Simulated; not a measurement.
Nudged elastic band, with input and output: Zr$_{8}$HS$_{16}$ (charge +1) (part 3 of 3)

Continued. System: Zr$_{8}$HS$_{16}$ (defect cell, 25 atoms in the cell, total charge +1). Method: DFT PBE, scalar-relativistic, plane waves, PAW, no spin polarisation; cutoff 420 eV, 2×2×2 k-mesh, Gaussian smearing of 0.02 eV. The structure derives from a Materials Project entry. It belongs to a series of runs on one base structure; here: climbing-image band for the jump of H by 2.44 A.

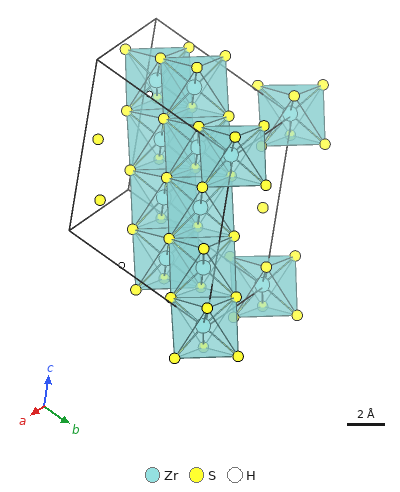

Fig. 1: The structure as given in the input (polyhedral view of the cell of the calculation, seen slightly off an axis; polyhedra are completed across the faces of the cell).

**The last band as extended XYZ, continued**
```
25
Lattice="0.0000 6.3830 -6.7579 0.0000 6.3830 6.7579 7.3704 -6.3830 0.0000" Properties=species:S:1:pos:R:3:forces:R:3 image=2 energy=-47962.42862
Zr    0.0000   -0.1868   -0.1051    0.0000  -0.2559  -0.1270
Zr    5.4793   -3.1130    0.0815   -0.0434   0.0314  -0.0696
Zr    3.6366   -0.0041    0.0011   -0.0246   0.0199   0.0272
Zr    1.8912    3.2700    0.0815    0.0434   0.0314  -0.0696
Zr    0.0000    6.3769   -0.0138    0.0000   0.0088  -0.0029
Zr    5.5022    3.1089   -0.0891    0.0065   0.0035   0.0904
Zr    3.7338    6.3788    0.0011    0.0246   0.0199   0.0271
Zr    1.8682    9.4918   -0.0891   -0.0065   0.0034   0.0904
S     1.8620    7.3857   -1.5006   -0.0054   0.0520   0.0206
S     0.0000   10.5809   -1.6066    0.0000   0.2480   0.3188
S     5.5980    1.1362    5.4062    0.0088   0.0054   0.0343
S     3.7265    4.2621    5.3075   -0.0236   0.0164   0.0054
S     1.7724    1.1362   -1.3517   -0.0088   0.0054   0.0343
S     0.0000    4.1975   -1.3697    0.0000  -0.0028  -0.0049
S     5.5084    1.0027   -1.5007    0.0054   0.0520   0.0206
S     3.6439    4.2622   -1.4504    0.0236   0.0163   0.0055
S     0.0000    2.3224    1.7492    0.0000   0.0055  -0.0434
S     5.5069   -0.9988    1.4823    0.0032  -0.0048  -0.0041
S     3.7343    2.1232    1.4475   -0.0183   0.0195   0.0328
S     1.8635    5.3841    1.4823   -0.0032  -0.0048  -0.0041
S     0.0000    8.5258    1.3716    0.0000  -0.0258   0.0543
S     5.5726    5.2562    1.3858   -0.0342   0.0402   0.0584
S     3.6361    2.1232   -5.3104    0.0183   0.0194   0.0328
S     1.7978    5.2562   -5.3721    0.0341   0.0403   0.0584
H     0.0000    9.3445   -3.7633    0.0000  -0.3447  -0.5857
25
Lattice="0.0000 6.3830 -6.7579 0.0000 6.3830 6.7579 7.3704 -6.3830 0.0000" Properties=species:S:1:pos:R:3:forces:R:3 image=3 energy=-47961.61249
Zr    0.0000    0.0000    0.0000    0.0000   0.0000   0.0000
Zr    5.5033   -3.1159    0.1295   -0.0052   0.0099  -0.0160
Zr    3.6442    0.0000    0.0000   -0.0115  -0.0001   0.0000
Zr    1.8671    3.2671    0.1295    0.0051   0.0098  -0.0161
Zr    0.0000    6.3830    0.0000    0.0000   0.0000   0.0000
Zr    5.5033    3.1159   -0.1295   -0.0051  -0.0098   0.0161
Zr    3.7262    6.3830    0.0000    0.0115   0.0000   0.0000
Zr    1.8671    9.4989   -0.1295    0.0052  -0.0099   0.0160
S     1.8647    7.3678   -1.4999   -0.0025   0.0059  -0.0032
S     0.0000   10.4312   -1.7971    0.0000  -0.0005   0.0025
S     5.5938    1.1400    5.3988   -0.0012  -0.0064   0.0036
S     3.7458    4.2626    5.3194    0.0040   0.0023   0.0029
S     1.7766    1.1400   -1.3591    0.0013  -0.0064   0.0036
S     0.0000    4.2065   -1.3520    0.0000  -0.0104   0.0009
S     5.5057    0.9848   -1.5000    0.0025   0.0059  -0.0032
S     3.6246    4.2626   -1.4385   -0.0040   0.0023   0.0028
S     0.0000    2.3347    1.7971    0.0000   0.0005  -0.0025
S     5.5057   -0.9849    1.4999    0.0025  -0.0059   0.0032
S     3.7458    2.1203    1.4385    0.0040  -0.0023  -0.0028
S     1.8647    5.3981    1.5000   -0.0025  -0.0059   0.0032
S     0.0000    8.5595    1.3520    0.0000   0.0104  -0.0009
S     5.5938    5.2430    1.3591   -0.0013   0.0064  -0.0036
S     3.6246    2.1203   -5.3194   -0.0040  -0.0023  -0.0029
S     1.7766    5.2430   -5.3988    0.0012   0.0064  -0.0036
H     0.0000    9.5745   -3.3790    0.0000   0.0000   0.0000
25
Lattice="0.0000 6.3830 -6.7579 0.0000 6.3830 6.7579 7.3704 -6.3830 0.0000" Properties=species:S:1:pos:R:3:forces:R:3 image=4 energy=-47962.42862
Zr    0.0000    0.1868    0.1051    0.0000   0.2558   0.1270
Zr    5.5022   -3.1089    0.0891    0.0065  -0.0034  -0.0904
Zr    3.6366    0.0041   -0.0011   -0.0246  -0.0199  -0.0271
Zr    1.8683    3.2741    0.0891   -0.0065  -0.0034  -0.0904
Zr    0.0000    6.3891    0.0138    0.0000  -0.0088   0.0029
Zr    5.4793    3.1130   -0.0815   -0.0434  -0.0314   0.0696
Zr    3.7338    6.3871   -0.0011    0.0245  -0.0199  -0.0272
Zr    1.8912    9.4959   -0.0815    0.0434  -0.0314   0.0696
S     1.8635    7.3818   -1.4823   -0.0032   0.0048   0.0041
S     0.0000   10.4435   -1.7492    0.0000  -0.0055   0.0434
S     5.5726    1.1268    5.3721   -0.0341  -0.0403  -0.0584
S     3.7343    4.2597    5.3104   -0.0183  -0.0194  -0.0328
S     1.7978    1.1268   -1.3858    0.0342  -0.0403  -0.0584
S     0.0000    4.2401   -1.3716    0.0000   0.0258  -0.0543
S     5.5069    0.9988   -1.4823    0.0032   0.0048   0.0041
S     3.6361    4.2598   -1.4475    0.0183  -0.0195  -0.0328
S     0.0000    2.1851    1.6066    0.0000  -0.2480  -0.3188
S     5.5084   -1.0027    1.5006    0.0054  -0.0520  -0.0206
S     3.7265    2.1208    1.4504   -0.0236  -0.0164  -0.0055
S     1.8620    5.3803    1.5007   -0.0054  -0.0520  -0.0206
S     0.0000    8.5685    1.3697    0.0000   0.0028   0.0049
S     5.5980    5.2468    1.3517    0.0088  -0.0054  -0.0343
S     3.6439    2.1208   -5.3075    0.0236  -0.0164  -0.0054
S     1.7724    5.2468   -5.4062   -0.0088  -0.0054  -0.0343
H     0.0000    9.8044   -2.9946    0.0000   0.3447   0.5857
25
Lattice="0.0000 6.3830 -6.7579 0.0000 6.3830 6.7579 7.3704 -6.3830 0.0000" Properties=species:S:1:pos:R:3:forces:R:3 image=5 energy=-47962.67952
Zr    0.0000    0.1597    0.0435    0.0000  -0.0245  -0.0309
Zr    5.5226   -3.1295    0.0129    0.0117  -0.0113  -0.0592
Zr    3.6453   -0.0135   -0.0095   -0.0057  -0.0276  -0.0117
Zr    1.8478    3.2534    0.0129   -0.0117  -0.0114  -0.0593
Zr    0.0000    6.3961    0.0245    0.0000  -0.0073   0.0043
Zr    5.4457    3.1070    0.0359   -0.0234  -0.0077   0.0814
Zr    3.7251    6.3694   -0.0095    0.0058  -0.0275  -0.0118
Zr    1.9248    9.4900    0.0359    0.0233  -0.0077   0.0814
S     1.8544    7.4263   -1.4481   -0.0019   0.0233   0.0021
S     0.0000   10.5587   -1.5124    0.0000   0.0497   0.0680
S     5.5454    1.0990    5.3221   -0.0127  -0.0167  -0.0354
S     3.6933    4.2449    5.3082   -0.0197  -0.0130  -0.0093
S     1.8250    1.0990   -1.4358    0.0127  -0.0167  -0.0354
S     0.0000    4.2744   -1.4263    0.0000   0.0004  -0.0389
S     5.5161    1.0433   -1.4481    0.0019   0.0233   0.0021
S     3.6771    4.2449   -1.4497    0.0198  -0.0130  -0.0092
S     0.0000    2.1635    1.5046    0.0000  -0.0195  -0.0605
S     5.5105   -1.0396    1.4731   -0.0012  -0.0273  -0.0180
S     3.6619    2.1060    1.4692   -0.0265  -0.0149   0.0066
S     1.8599    5.3434    1.4732    0.0012  -0.0272  -0.0179
S     0.0000    8.5462    1.4319    0.0000  -0.0141   0.0305
S     5.5896    5.2827    1.3825    0.0007   0.0118   0.0060
S     3.7086    2.1060   -5.2887    0.0265  -0.0149   0.0066
S     1.7809    5.2827   -5.3754   -0.0006   0.0119   0.0059
H     0.0000   10.1486   -2.8144    0.0000   0.1819   0.1024
25
Lattice="0.0000 6.3830 -6.7579 0.0000 6.3830 6.7579 7.3704 -6.3830 0.0000" Properties=species:S:1:pos:R:3:forces:R:3 image=6 energy=-47962.75722
Zr   -0.0001    0.1235    0.1007   -0.0014   0.0028   0.0006
Zr    5.5390   -3.1593   -0.0675    0.0015  -0.0012  -0.0003
Zr    3.6605   -0.0304   -0.0051   -0.0010   0.0017   0.0006
Zr    1.8307    3.2237   -0.0692   -0.0003  -0.0011   0.0011
Zr    0.0001    6.3961    0.0127    0.0004   0.0000  -0.0023
Zr    5.4200    3.1076    0.1221   -0.0036   0.0014   0.0013
Zr    3.7098    6.3527   -0.0051    0.0008   0.0008   0.0005
Zr    1.9499    9.4913    0.1238    0.0027  -0.0013   0.0001
S     1.8599    7.4608   -1.4185   -0.0003  -0.0002   0.0006
S     0.0004   10.6213   -1.3768    0.0002   0.0009   0.0014
S     5.5556    1.0468    5.3160    0.0000   0.0007   0.0002
S     3.6518    4.2324    5.3111   -0.0012  -0.0007   0.0000
S     1.8143    1.0461   -1.4423    0.0009   0.0015  -0.0004
S    -0.0007    4.2899   -1.4899    0.0007   0.0002  -0.0005
S     5.5104    1.0773   -1.4191   -0.0005  -0.0012   0.0003
S     3.7184    4.2328   -1.4476   -0.0003  -0.0005  -0.0012
S     0.0002    2.2020    1.4641    0.0005  -0.0007  -0.0004
S     5.5242   -1.0759    1.4395   -0.0003   0.0000   0.0006
S     3.6089    2.0973    1.4766    0.0011  -0.0009  -0.0010
S     1.8460    5.3066    1.4390   -0.0001  -0.0002   0.0004
S    -0.0005    8.5294    1.4665    0.0005  -0.0006   0.0022
S     5.5576    5.2979    1.4491    0.0002   0.0008   0.0002
S     3.7611    2.0967   -5.2802   -0.0006   0.0001  -0.0010
S     1.8126    5.2988   -5.3079    0.0012  -0.0004   0.0009
H     0.0039   10.6102   -2.7336   -0.0011  -0.0017  -0.0038
```

This output came from the following input.

**The input**
```yaml
crystal:
  lattice:
    - [0.0, 6.3829682806, -6.7579064893]
    - [0.0, 6.3829682806, 6.7579064893]
    - [7.37041691, -6.3829682806, 0.0]
  atoms:
    - { symbol: Zr, position: [-0.0022182064, -0.0171230098, 7.318e-06] }
    - { symbol: Zr, position: [0.1333904348, 0.1150769412, 0.7354368374] }
    - { symbol: Zr, position: [0.2503194127, 0.2510790765, 0.4966584808] }
    - { symbol: Zr, position: [0.3979158621, 0.3798444764, 0.2646256401] }
    - { symbol: Zr, position: [0.4999124546, 0.4980281745, -7.318e-06] }
    - { symbol: Zr, position: [0.6181598926, 0.6284024492, 0.7516129914] }
    - { symbol: Zr, position: [0.7536826172, 0.7544309569, 0.5033539348] }
    - { symbol: Zr, position: [0.866722193, 0.8767088906, 0.2484758919] }
    - { symbol: S, position: [0.8160290793, 0.6030226058, 0.2504946882] }
    - { symbol: S, position: [0.9358253247, 0.7191758533, -2.29777e-05] }
    - { symbol: S, position: [0.0692392942, 0.8546802286, 0.754066999] }
    - { symbol: S, position: [0.1899361786, 0.9712795458, 0.4896989405] }
    - { symbol: S, position: [0.3151915953, 0.1007549213, 0.2459537827] }
    - { symbol: S, position: [0.4403998687, 0.2233882373, 7.05117e-05] }
    - { symbol: S, position: [0.5655583321, 0.3526205516, 0.7495407981] }
    - { symbol: S, position: [0.7001386834, 0.4816416823, 0.5103574597] }
    - { symbol: S, position: [0.0660986255, 0.2698320291, -5.98868e-05] }
    - { symbol: S, position: [0.1844416679, 0.3943397909, 0.7476485381] }
    - { symbol: S, position: [0.3090762786, 0.5232879166, 0.4954969484] }
    - { symbol: S, position: [0.4367998083, 0.6467917935, 0.2523675647] }
    - { symbol: S, position: [0.5537735801, 0.7742450787, 9.98888e-05] }
    - { symbol: S, position: [0.6882608821, 0.9016831963, 0.7538402306] }
    - { symbol: S, position: [0.8136744581, 0.0277726441, 0.5045314544] }
    - { symbol: S, position: [0.9344346338, 0.1477941516, 0.2462287036] }
    - { symbol: H, position: [0.9663461049, 0.37084878, -0.0005330663] }
total_charge: 1
basis:
  ecutwfc: 420
  xc_grid: 2
kpoints:
  mp_grid: { grid: [2, 2, 2], shift: [0.5, 0.5, 0.5] }
hamiltonian:
  xc: pbe
scf:
  occupations: { method: gaussian, width: 0.02 }
output:
  forces: true
neb:
  images: 5
  f_tol: 0.05
  max_iterations: 70
  order_check: false
  final_atoms:
    - { symbol: Zr, position: [0.0022182064, 0.0171230098, -7.318e-06] }
    - { symbol: Zr, position: [0.133277807, 0.1232911094, 0.7515241081] }
    - { symbol: Zr, position: [0.2463173828, 0.2455690431, 0.4966460652] }
    - { symbol: Zr, position: [0.3818401074, 0.3715975508, 0.2483870086] }
    - { symbol: Zr, position: [0.5000875454, 0.5019718255, 7.318e-06] }
    - { symbol: Zr, position: [0.6020841379, 0.6201555236, 0.7353743599] }
    - { symbol: Zr, position: [0.7496805873, 0.7489209235, 0.5033415192] }
    - { symbol: Zr, position: [0.8666095652, 0.8849230588, 0.2645631626] }
    - { symbol: S, position: [0.8155583321, 0.6056602091, 0.2523514619] }
    - { symbol: S, position: [0.9339013745, 0.7301679709, 5.98868e-05] }
    - { symbol: S, position: [0.0655653662, 0.8522058484, 0.7537712964] }
    - { symbol: S, position: [0.1863255419, 0.9722273559, 0.4954685456] }
    - { symbol: S, position: [0.3117391179, 0.0983168037, 0.2461597694] }
    - { symbol: S, position: [0.4462264199, 0.2257549213, -9.98888e-05] }
    - { symbol: S, position: [0.5632001917, 0.3532082065, 0.7476324353] }
    - { symbol: S, position: [0.6909237214, 0.4767120834, 0.5045030516] }
    - { symbol: S, position: [0.0641746753, 0.2808241467, 2.29777e-05] }
    - { symbol: S, position: [0.1839709207, 0.3969773942, 0.7495053118] }
    - { symbol: S, position: [0.2998613166, 0.5183583177, 0.4896425403] }
    - { symbol: S, position: [0.4344416679, 0.6473794484, 0.2504592019] }
    - { symbol: S, position: [0.5596001313, 0.7766117627, -7.05117e-05] }
    - { symbol: S, position: [0.6848084047, 0.8992450787, 0.7540462173] }
    - { symbol: S, position: [0.8100638214, 0.0287204542, 0.5103010595] }
    - { symbol: S, position: [0.9307607058, 0.1453197714, 0.245933001] }
    - { symbol: H, position: [1.0336538951, 0.62915122, 0.0005330663] }
```

Launched with:
```bash
dft run input.yaml --threads 4 --pin off --max-ram 8192MiB --backend cpu --events-out ev --progress --plain --runs-dir out
```

**Key numbers**

| quantity | value |
| --- | --- |
| outcome | converged |
| highest image above the start | 1.145 eV |
| highest image above the end | 1.145 eV |
| electrons treated | 192 |
| hardware | 4 threads of Arm Neoverse V2, 24 GiB of memory available, shared host |
| wall time | 11 min (CPU time 28 min) |
| peak memory | 3.2 GiB |

The order of the saddle point was not checked.
